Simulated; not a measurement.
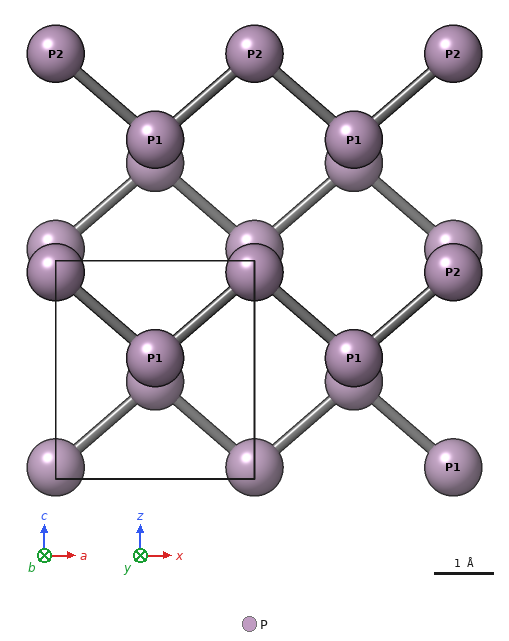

A scan of a crystal of P (Imma): the ratio of the cell's length along z to its lengths across, counted as 1 for the reference, is changed at fixed volume (a c/a path), with the atoms kept at their fractional coordinates. x, y and z are the Cartesian axes of the input. The picture shows the reference cell. A ball-and-stick model of the conventional cell (2 times the calculation's cell), repeated 2 × 1 × 2 with one cell outlined, seen along the b axis. Lengths and directions refer to the drawn axes.

Computed with DFT r2SCAN, scalar-relativistic, plane waves, PAW. (plane-wave cutoff 500 eV; k-point mesh 20 × 20 × 20; occupations gaussian; smearing width 0.15 eV; no spin polarisation). Energies (free energies at the smearing named) are counted from the cell as listed in its source, which wasn't relaxed.

```
P
1.0
    -1.69151    2.51517    1.85894
     1.69151   -2.51517    1.85894
     1.69151    2.51517   -1.85894
P
2
Direct
  0.80331 0.05331 0.75000
  0.19669 0.94669 0.25000
```

**Give the energy at each point (the relative ratio: 0.85, 0.92, 0.96, 1.00, 1.05, 1.10, 1.20).**

| axial ratio over its reference value | energy change (meV/atom) |
| --- | --- |
| 0.85 | 151.0 |
| 0.92 | 40.8 |
| 0.96 | 9.9 |
| 1.00 | 0.0 |
| 1.05 | 12.2 |
| 1.10 | 43.0 |
| 1.20 | 135.8 |

The lowest computed point lies at the relative ratio 1.00 (0.0 meV/atom). The unrelaxed reference is under a pressure of 1.6 GPa. The distortion keeps the space group Imma. At the relative ratio 1.20 the cell of the drawing goes a 3.383 → 3.184 Å, b 5.030 → 4.734 Å, c 3.718 → 4.198 Å.

As a plot:

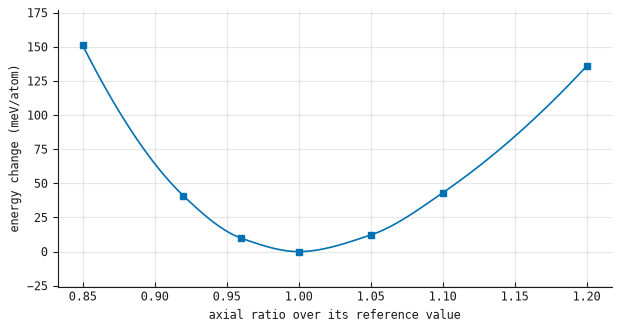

Time and hardware: 7 of the runs behind this (r2SCAN single point; inputs of 2 atoms) needed 46 s to 2.4 min of wall time each (median 61 s), on one thread of AMD EPYC (Zen 3) or Intel Xeon Platinum 8259CL (Skylake/Cascade Lake). Launch command: `dft run input.yaml --threads 1 --pin off --max-ram 2560MiB --backend cpu --events-out ev --progress --plain --runs-dir out`. The hosts were shared with other jobs. The program was a development build.
